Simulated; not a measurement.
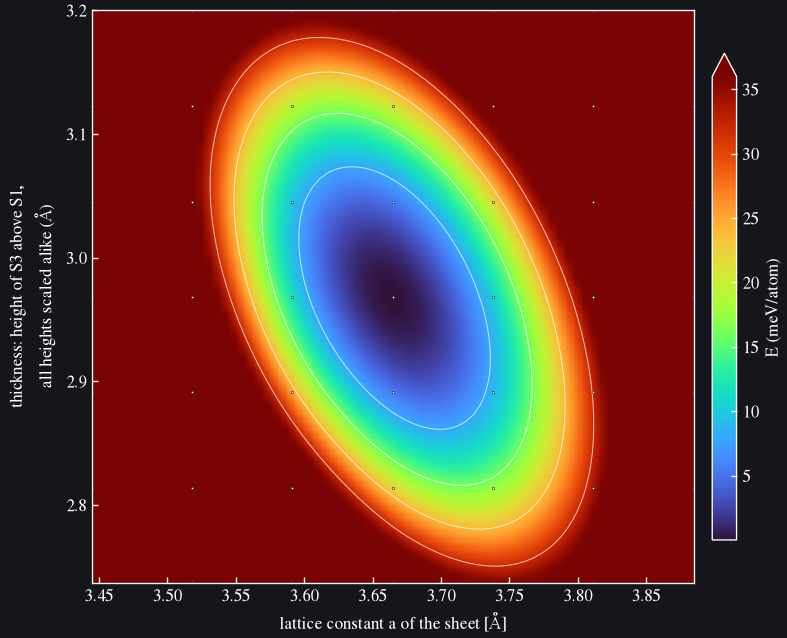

A two-dimensional sheet of SnS₂ (3 atoms in the cell). 
- The lattice constant and the thickness of a sheet are varied, nothing relaxed.
- Coordinates scanned: (1) lattice constant a of the sheet (both vectors scaled alike); (2) thickness: height of S3 above S1, all heights scaled alike.
- The scan uses a 7 × 7 grid.
- Points are written as (first, second).
- Energies are in meV/atom, from the lowest grid point.
- These are results of DFT PBE+D3(BJ), scalar-relativistic, plane waves, PAW, not measurements. Settings: cutoff 420 eV, k-mesh 9×9×1, gaussian smearing 0.02 eV, no spin polarisation.

In the figure: a smooth colour map with a few white contour lines, dots at the grid points, one colour for all values above the top of the scale. Between grid points the surface is interpolated.

Estimate the position of the minimum and the force constants in these coordinates.

The interpolated minimum is at the first coordinate ≈ 3.665 Å, the second coordinate ≈ 2.968 Å. The curvatures there are about 12 eV/Å² and 5.4 eV/Å², with a cross term of about 3.7 eV/Å² (per cell of 3 atoms). Round the minimum the valley is somewhat tilted: raising the first coordinate shifts the best value of the second coordinate downwards (coupling k₁₂/√(k₁₁k₂₂) about 0.5).

Run time: the run behind this (3 atoms in its input) took 3.8 min of wall time on one thread of Intel Xeon Platinum 8488C (Sapphire Rapids). Launch command: `dft run input.yaml --threads 1 --pin off --max-ram 3072MiB --backend cpu --events-out ev --progress --plain --runs-dir out`. The host was shared, and the program was a development build.
